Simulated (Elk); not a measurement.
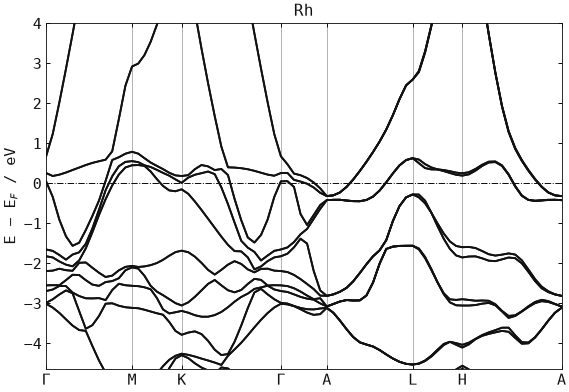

Band structure of hcp Rh, space group P6_3/mmc (No. 194), 2 atoms in the cell (a = 2.731 Å, c = 4.428 Å (hexagonal axes)). Method: PBEsol, all-electron APW+lo, spin-orbit coupling, no magnetisation, 9×9×5 k mesh, Fermi-Dirac smearing of 0.05 eV (Elk). Energies are counted from the Fermi level. The path runs straight from each named point to the next.

A metal: bands cross the Fermi level along this path. At L the nearest levels lie 0.28 eV below and 0.63 eV above the Fermi level.

The k mesh is thin for a metal, so its Fermi level is uncertain. This isn't the form of Rh at room conditions, which is fcc. Bands are joined in order of energy, so crossings between the computed points show as kinks or gaps.

Timing: the PBEsol band structure with spin-orbit coupling behind this (2 atoms in its input) took 5.7 min of wall time on 2 threads of Arm Neoverse V1. Launch command: `OMP_NUM_THREADS=2 elk`. The host was shared with other jobs.
